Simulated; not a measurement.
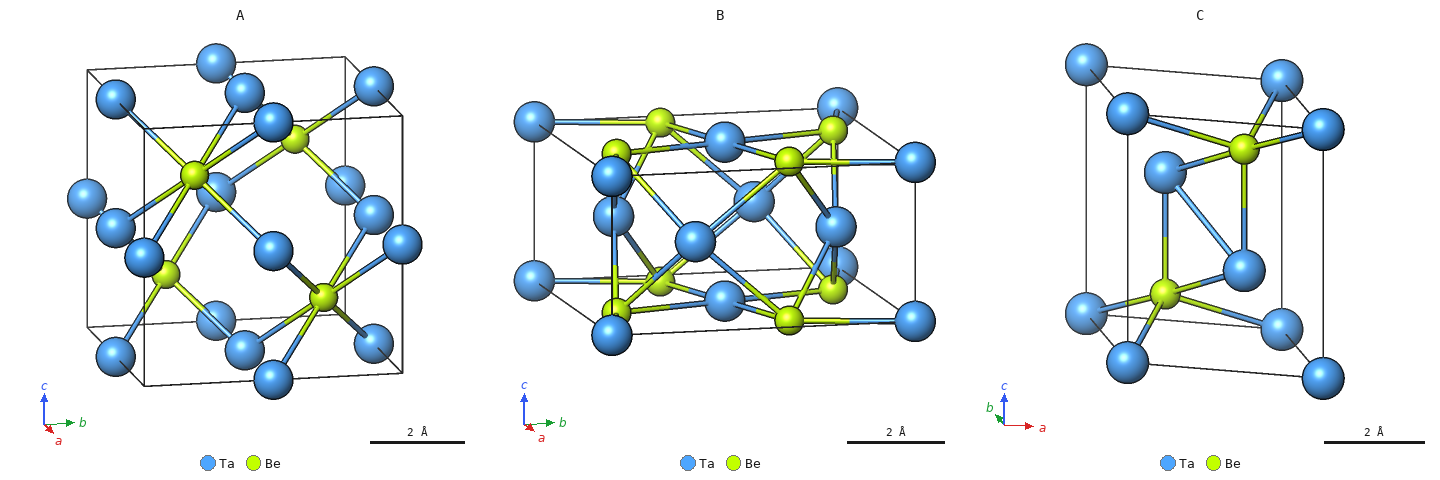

Three structures of Ta$_{3}$Be$_{2}$, each relaxed to rest (conventional cells in solid outline, small ones repeated, each panel with its own scale). Method: DFT PBE, scalar-relativistic, plane waves, PAW, without spin polarisation.

Name the structure in each panel.

Answer. A: 10 atoms a cell on a primitive cubic lattice, Pn-3m; B: 10 atoms a cell on a primitive tetragonal lattice, P4/mbm; C: 5 atoms a cell on a primitive hexagonal lattice, P-3m1.

Which of these is lowest in energy, and how far above it do the others lie?

Answer. B, then C (+455 meV/atom) and A (+1072 meV/atom), energies at zero smearing.

Collect the results in a table.

Answer.
| panel | structure | E − E(lowest) (meV/atom) | volume (Å³/atom) | gap (eV) |
| --- | --- | --- | --- | --- |
| B | P4/mbm | 0 | 14.2 | metal |
| C | P-3m1 | 455 | 15.1 | metal |
| A | Pn-3m | 1072 | 18.1 | metal |

Some of these may be structure types tried for this composition rather than known phases, and the most stable form need not be among them. Gaps are taken on the k-mesh, the band path or extra points of each run.

Run times: 3 timed runs behind this (PBE cell relaxation; inputs of 5 to 10 atoms) needed 67 s to 1.8 min of wall time each, on one thread of various AMD EPYC and Arm Neoverse processors. The hosts were shared with other jobs. The program was a development build.
